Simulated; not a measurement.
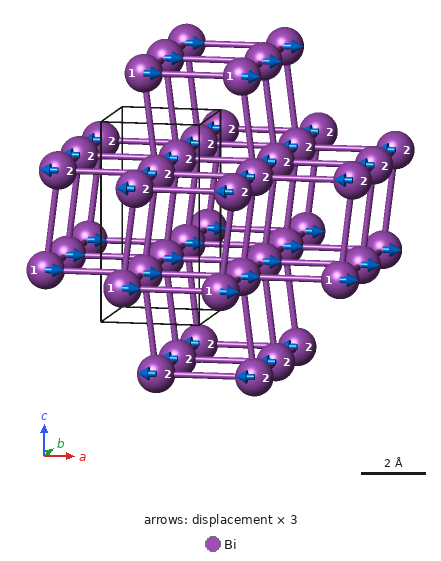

This is a relaxation of crystalline Bi (set up in P2/m). The starting structure is drawn; blue arrows show the displacements (the part carried along by the change of the cell is left out), magnified 3 times.

The picture is a ball-and-stick view of the cell of the calculation, repeated 2 × 2 × 1 with one cell outlined, seen slightly off an axis.

Case: uniaxial strain along a of -3.0 %; b, c and atoms relaxed.

Method: DFT PBEsol, scalar-relativistic, plane waves, PAW.

Input file:
```yaml
crystal:
  lattice:
    - [3.1507309645, 0.0, 0.0]
    - [0.0, 3.2543518632, 0.0]
    - [-0.0136605841, 0.0, 6.3574609887]
  atoms:
    - { symbol: Bi, position: [0.437098586, 0.0, 0.2499947584] }
    - { symbol: Bi, position: [0.562901414, 0.0, 0.7500052416] }
basis:
  ecutwfc: 420
kpoints:
  mp_grid: { grid: [14, 14, 8] }
hamiltonian:
  xc: pbesol
scf:
  occupations: { method: gaussian, width: 0.1 }
output:
  forces: true
  stress: true
  eigenvalues: true
relax:
  adjacent_minimum: "off"
  f_tol: 0.008
  max_steps: 40
  cell: { stress_tol: 0.05, fix: [a, angles] }
```

What did the optimiser do to the structure, and how much energy did it gain?

The energy falls by 4.1 meV per atom in 6 accepted moves (7 points after the start). Largest force component: 0.0013 eV/Å at the start, 0.00015 eV/Å at the end. Pressure: 1.32 GPa at the start and 1.14 GPa at the end. The SCF was repeated once at an unchanged geometry on a basis and grid sized afresh for the cell, which shifted the energy by less than 0.05 meV per atom at most. The largest moves relative to the cell, 0.20 Å, are those of Bi1 and Bi2. Bi1 goes along +a. The volume changes by +0.6 %, with a unchanged at 3.151 Å, b 3.254 → 3.226 Å (−0.9 %), c 6.357 → 6.453 Å (+1.5 %). Some distances before and after: Bi1–Bi1 3.254 → 3.226 Å, Bi1–Bi2 3.204 → 3.226 Å. Among the angles between lasting bonds that change: Bi2–Bi1–Bi2 165.8° → 180.0°, Bi1–Bi1–Bi2 97.2° → 90.1°, Bi1–Bi1–Bi2 82.8° → 89.9°. The space group, which depends on the tolerance, stays P2/m (No. 10).

Cost: the PBEsol cell relaxation behind this (2 atoms in its input) took 2.3 min of wall time on one thread (processor not recorded). The program was a development build.
